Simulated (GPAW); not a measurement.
# Bi (P2/m) in GPAW: further runs

Runs on Bi. Level: PBEsol. Tasks: band structure.

Everything below comes from runs of GPAW 26.7.0. Logs are shortened: lines on timing, memory, paths and dates and some standing lists are left out, and cuts for length are marked. The log counts tension as positive stress, the text compression.

### Step 1. Starting point

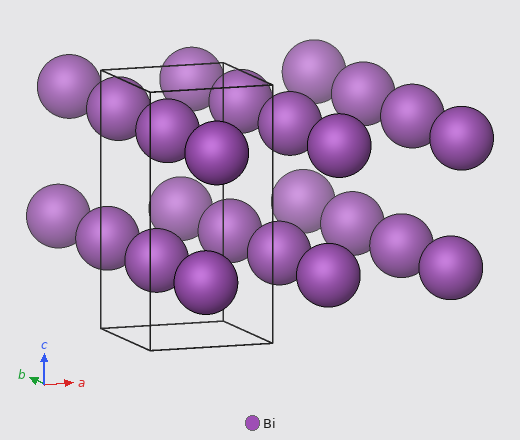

The structure, seen slightly off an axis (bismuth purple).

This isn't the form of Bi at room conditions, which is rhombohedral.

### Step 2. Band structure, PBEsol

Input file run.py:

```python
from ase import Atoms
from ase.dft.bandgap import bandgap
from ase.io import write
from ase.units import GPa
from gpaw import GPAW, PW, setup_paths

setup_paths.insert(0, '.')

atoms = Atoms(['Bi', 'Bi'],
              cell=[[3.238376246, 0.0, 0.0],
                    [0.0, 3.22164332, 0.0],
                    [-0.0804548793, 0.0, 6.4438887882]],
              scaled_positions=[[0.54424725, 0.0, 0.74957789],
                                [0.45575275, 0.0, 0.25042211]],
              pbc=True)

calc = GPAW(mode=PW(600),
            xc='PBEsol',
            kpts={'size': (8, 8, 4), 'gamma': True},
            occupations={'name': 'fermi-dirac', 'width': 0.05},
            nbands=25,
            convergence={'density': 1e-05, 'energy': 1e-05},
            maxiter=150,
            txt='gpaw.txt')
atoms.calc = calc
energy = atoms.get_potential_energy()
forces = atoms.get_forces()
stress = atoms.get_stress()
calc.write('gs.gpw')
write('result.traj', atoms)
print(f'Energy: {energy:.6f} eV')
print('Forces (eV/A):')
print(forces.round(4))
print('Stress (GPa):', (stress / GPa).round(3))
print('Fermi level:', round(calc.get_fermi_level(), 4), 'eV')
print(f'Gap: {bandgap(calc)[0]:.4f} eV, direct: {bandgap(calc, direct=True)[0]:.4f} eV')

path = atoms.cell.bandpath('GYHCEM1AXH1,MDZ,YD', npoints=60, eps=1e-4)
bs_calc = calc.fixed_density(kpts=path, symmetry='off', nbands=40,
                             convergence={'bands': 'CBM+6.0', 'eigenstates': 1e-6}, txt='bands.txt')
bs = bs_calc.band_structure()
bs.write('bs.json')
print(f'Gap on the path: {bandgap(bs_calc)[0]:.4f} eV')
```

Potentials or basis: PAW data sets generated in the run's folder for this functional, pw.

On the command line:

```console
gpaw-setup -f PBEsol Bi
OMP_NUM_THREADS=1 python run.py
```

gpaw.txt:

```text
__  _  _
 | _ |_)|_||  |
 |__||  | ||/\| - 26.7.0

Input parameters:
  mode=PW(ecut=600.0),
  convergence={'density': 1e-05, 'energy': 1e-05},
  kpts=MonkhorstPack(size=(8, 8, 4), gamma=True),
  maxiter=150,
  nbands=25,
  occupations=Occupations(name='fermi-dirac', width=0.05),
  xc=XC(name='PBEsol')

Diagonalizing LCAO Hamiltonian
Converting LCAO to pw mode

       Bi

       Bi

Atoms  # Å, Bohr magnetons
|   | symbol |        x |        y |        z |    initial magnetic moments |
|---|--------|----------|----------|----------|-----------------------------|
| 0 |     Bi | 1.702170 | 0.000000 | 4.830197 | ( 0.0000,  0.0000,  0.0000) |
| 1 |     Bi | 1.455751 | 0.000000 | 1.613692 | ( 0.0000,  0.0000,  0.0000) |

Unit cell  # Å
| periodic |         x |        y |        z |  lengths |    angles |
|----------|-----------|----------|----------|----------|-----------|
|      yes |  3.238376 | 0.000000 | 0.000000 | 3.238376 | 90.000000 |
|      yes |  0.000000 | 3.221643 | 0.000000 | 3.221643 | 90.715327 |
|      yes | -0.080455 | 0.000000 | 6.443889 | 6.444391 | 90.000000 |

Number of symmetries: 4
Symmetry operations  # r_c * U_cc + t_c -> r_c
|   | kind |            matrix            |
|---|------|------------------------------|
| 0 |  E   |  1, 0, 0,  0, 1, 0,  0, 0, 1 |
| 1 |  σ   |  1, 0, 0,  0,-1, 0,  0, 0, 1 |
| 2 |  C2  | -1, 0, 0,  0, 1, 0,  0, 0,-1 |
| 3 |  i   | -1, 0, 0,  0,-1, 0,  0, 0,-1 |

BZ-sampling:
  Number of BZ points: 256
  Number of IBZ points: 90

  Monkhorst-Pack size: [8, 8, 4]
  Monkhorst-Pack shift: [0.0625, 0.0625, 0.125]

K-points  # in reciprocal-cell coordinates
|     |                                coordinates |     weight |
|-----|--------------------------------------------|------------|
|   0 | (  0.00000000,   0.00000000,   0.00000000) | 0.00390625 |
|   1 | (  0.00000000,   0.00000000,   0.25000000) | 0.00781250 |
|   2 | (  0.00000000,   0.00000000,   0.50000000) | 0.00390625 |
|   3 | (  0.00000000,   0.12500000,   0.00000000) | 0.00781250 |
|   4 | (  0.00000000,   0.12500000,   0.25000000) | 0.01562500 |
|   5 | (  0.00000000,   0.12500000,   0.50000000) | 0.00781250 |
|   6 | (  0.00000000,   0.25000000,   0.00000000) | 0.00781250 |
|   7 | (  0.00000000,   0.25000000,   0.25000000) | 0.01562500 |
|   8 | (  0.00000000,   0.25000000,   0.50000000) | 0.00781250 |
|   9 | (  0.00000000,   0.37500000,   0.00000000) | 0.00781250 |
| ... |                                            |            |
|  89 | (  0.50000000,   0.50000000,   0.50000000) | 0.00390625 |

Plane wave coefficients: 2285
Cutoff: 600.0 eV

Spin-components: 1 (collinear spins)
Bands:           25
Projectors:      12
Spin-degeneracy: 2
Datatype:        complex128

Parallelization:
  kpt:    1
  domain: 1
  band:   1

Density:
  Valence electrons: 30.0
  Components: 1
  Grid points: [20 20 40]
  Charge: 0.0  # |e|

Potential:
  Grid points: [20 20 40]

species:
  Bi:
    name:    Bismuth
    Z:       83.0
    valence: 15
    core:    68
    charge:  0.0  # [|e|]
    compensation charges:
      type: gauss
      rc: 0.38  # [Å]
      lmax: 2
    cutoffs:
      filter: 2.23  # [Å]
      core: 2.33  # [Å]
    projectors
    | kind |    occ | energy [eV] | rcut [Å] |
    |------|--------|-------------|----------|
    |   6s |  2.000 |     -14.443 |    1.286 |
    |   6p |  3.000 |      -4.606 |    1.275 |
    |   5d | 10.000 |     -27.097 |    1.349 |
    |    s |        |      12.769 |    1.286 |
    |    p |        |      22.605 |    1.275 |
    |    d |        |       0.114 |    1.349 |

    Using partial waves for Bi as LCAO basis

Reference energy: -1169387.792455  # eV

eigensolver:
  PPCG
  Converge bands: occupied
  niter=2

density mixing:
  MSR1-Mixer
  Pratt-step length: 0.05
  Maximum mixing coefficient: 0.75
  Old densities: 10
  SVD Regularization: 0.005
  Good broyden scale: 1.0
  Trust region scale: 1.0
  Backstep threshold: 4.0
  History deletion threshold: 6.0
  Fourier metric: weight=20.0, sigma=0.015

occupation numbers:
  Fermi-Dirac:
    width: 0.0500  # eV

poisson solver:
  ecut: 4800.0  # eV

xc functional:
  name: PBEsol with 2 nearest neighbor stencil

convergence criteria:
- Maximum integral of absolute [dens]ity change: 1e-05 electrons / valence electron
- Maximum [total energy] change in last 3 cyles: 1e-05 eV / valence electron
- Maximum integral of absolute [eigenst]ate change: 4e-08 eV^2 / valence electron
maximum number of iterations: 150

SCF iterations
|iter     | |      energy | eigst |  dens |
|---------|-|-------------|-------|-------|
|iter:   1| |  -10.108131 | -0.35 |       |
|iter:   2| |  -10.113847 | -2.65 | -1.79 |
|iter:   3| |  -10.119019 | -3.25 | -1.82 |
|iter:   4| |  -10.124332 | -3.59 | -2.18 |
|iter:   5| |  -10.125671 | -4.09 | -2.61 |
|iter:   6| |  -10.125675 | -6.00 | -3.44 |
|iter:   7| |  -10.125678c| -6.81 | -4.07 |
|iter:   8| |  -10.125680c| -7.23 | -4.41 |
|iter:   9| |  -10.125680c| -7.24 | -4.84 |
|iter:  10| |  -10.125680c| -8.45c| -5.57c|

Converged in 10 steps
Energy contributions relative to reference atoms: (reference = -1169387.792455)

Energy contributions:
  Kinetic:          30.517167
  Coulomb:         -28.152161
  Zero:             -2.932705
  External:          0.000000
  Xc:               -9.550843
  Entropy:          -0.014277
  Spinorbit:         0.000000
  ----------------------------
  Free energy:     -10.132819
  Extrapolated:    -10.125680

dipole moment: (0.000002, -25.102480, 0.000003)  # |e|*Ang

Fermi level: 6.371
Eigenvalues  # (at kpt = [0.000, 0.000, 0.000])
| band index |      eig [eV] | occ [0-2] |
|------------|---------------|-----------|
|          0 |       -16.698 |     2.000 |
|        ... |               |           |
|          5 |       -16.421 |     2.000 |
|          6 |       -16.365 |     2.000 |
|          7 |       -16.355 |     2.000 |
|          8 |       -16.353 |     2.000 |
|          9 |       -16.347 |     2.000 |
|         10 |        -6.743 |     2.000 |
[... 8 lines left out ...]
|         19 |        14.298 |     0.000 |
|         20 |        14.447 |     0.000 |
|        ... |               |           |
|         24 |        16.890 |     0.000 |

No gap
No difference between direct/indirect transitions

Forces  # eV/Ang
|        x |       y |        z |
|----------|---------|----------|
|  0.00105 | 0.00000 | -0.01256 |  # Bi   0
| -0.00105 | 0.00000 |  0.01256 |  # Bi   1

Stress tensor  # eV/Ang^3
|        x |         y |        z |
|----------|-----------|----------|
| 0.004529 |  0.000000 | 0.000699 |
| 0.000000 | -0.000155 | 0.000000 |
| 0.000699 |  0.000000 | 0.006018 |

# Writing to gs.gpw (mode='')
```

It took 1.9 min on 1 thread of Arm Neoverse V1, shared host; peak memory 0.39 GiB.

Results:

| Property | Result |
| --- | --- |
| Free energy | -10.1328 eV |
| Pressure | -0.6 GPa |
| Largest force | 0.013 eV/Å |
| Band gap along the path | none (metal or under the smearing width) |

Forces on the atoms (eV/Å):
```
Bi   0.001  0.000 -0.013
Bi  -0.001  0.000  0.013
```

Stress tensor (GPa, compression positive):
```
-0.73  0.00 -0.11
 0.00  0.02  0.00
-0.11  0.00 -0.96
```

Levels at the corners of the path, in eV from the Fermi level:
| point | band 11 | band 12 | band 13 | band 14 | band 15 | band 16 | band 17 | band 18 | band 19 | band 20 |
| --- | --- | --- | --- | --- | --- | --- | --- | --- | --- | --- |
| Γ | -13.11 | -11.13 | -5.06 | 3.22 | 3.26 | 3.28 | 4.84 | 5.24 | 6.55 | 7.93 |
| Y | -12.36 | -12.33 | -1.82 | -1.78 | 3.91 | 4.00 | 4.10 | 4.12 | 7.65 | 7.72 |
| H | -10.44 | -10.36 | -4.35 | -4.28 | 0.10 | 0.38 | 5.25 | 5.49 | 6.04 | 6.12 |
| C | -10.42 | -10.38 | -4.33 | -4.30 | 0.19 | 0.28 | 5.34 | 5.39 | 6.06 | 6.10 |
| E | -8.43 | -8.39 | -2.44 | -2.42 | -2.41 | -2.39 | 2.17 | 2.27 | 3.40 | 3.43 |
| M1 | -8.45 | -8.37 | -2.46 | -2.44 | -2.39 | -2.37 | 2.08 | 2.37 | 3.37 | 3.45 |
| A | -9.15 | -7.21 | -3.17 | -3.09 | -1.42 | -1.39 | -1.25 | 2.71 | 4.94 | 5.26 |
| X | -11.14 | -9.24 | -5.02 | -3.21 | -3.08 | 2.35 | 5.23 | 5.49 | 7.20 | 9.84 |
| H1 | -10.44 | -10.36 | -4.35 | -4.28 | 0.10 | 0.38 | 5.25 | 5.49 | 6.04 | 6.12 |
| M | -8.45 | -8.37 | -2.46 | -2.44 | -2.39 | -2.37 | 2.08 | 2.37 | 3.37 | 3.45 |
| D | -10.37 | -10.34 | -4.30 | -4.28 | 0.22 | 0.25 | 5.40 | 5.40 | 5.92 | 6.01 |
| Z | -11.11 | -9.14 | -5.07 | -3.15 | -3.13 | 2.67 | 5.19 | 5.23 | 6.90 | 9.78 |
| Y | -12.36 | -12.33 | -1.82 | -1.78 | 3.91 | 4.00 | 4.10 | 4.12 | 7.65 | 7.72 |
| D | -10.37 | -10.34 | -4.30 | -4.28 | 0.22 | 0.25 | 5.40 | 5.40 | 5.92 | 6.01 |

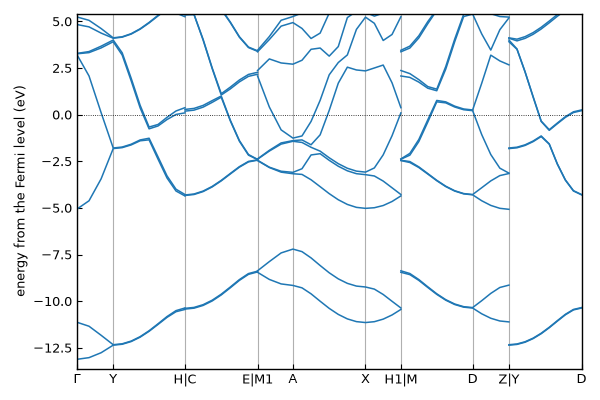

Bands along the path. Deeper bands lie below the picture.

Caveat: spin-orbit coupling is left out, which moves the levels of the heavy elements.

[end of part 1 of 2]
